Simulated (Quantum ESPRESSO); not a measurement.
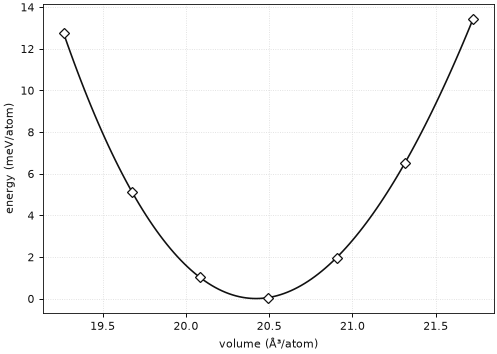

The picture above shows the energy against volume for MgSe, space group Pm-3m (No. 221) (cell built by us, not taken from a database).

Cell as given: a = 3.448 Å, b = 3.448 Å, c = 3.448 Å, α = 90.00°, β = 90.00°, γ = 90.00°; 2 atoms.

Calculation (Quantum ESPRESSO 7.5): plane-wave DFT, no spin polarisation; energies at scaled volumes of the given cell, shape and fractions fixed, counted from the fit's minimum, third-order Birch-Murnaghan fit. Level: PBE.

- k mesh: 8×8×8
- occupations: Fermi–Dirac
- smearing width: 0.05 eV
- potentials: SSSP 1.3 efficiency PBE
- wave cutoff: 748.3 eV
- density cutoff: 5987 eV

This calculation gives: equilibrium volume 20.42 Å³/atom and bulk modulus 57.0 GPa.

Now Mg is replaced by La on all its sites, which gives LaSe in the same structure. The second calculation uses k mesh 7×7×7. Predict the effect.

The equilibrium volume rises from 20.42 to 25.65 Å³/atom (+26 %) and the bulk modulus rises from 57.0 to 68.0 GPa (+19 %).

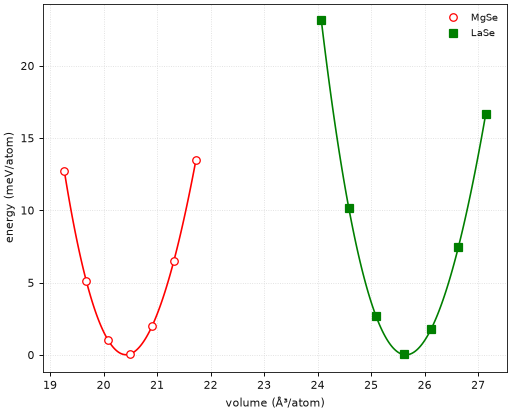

The two results together.

V0 and the bulk modulus come from third-order Birch–Murnaghan fits.

Of two timed runs behind this (PBE equation of state; inputs of 2 atoms), the shorter needed 79 s of wall time and the longer 10 min, on one thread of Arm Neoverse V1. Launch command: `OMP_NUM_THREADS=1 pw.x -in pw.in > pw.out`. The hosts were shared, so the times are rough.
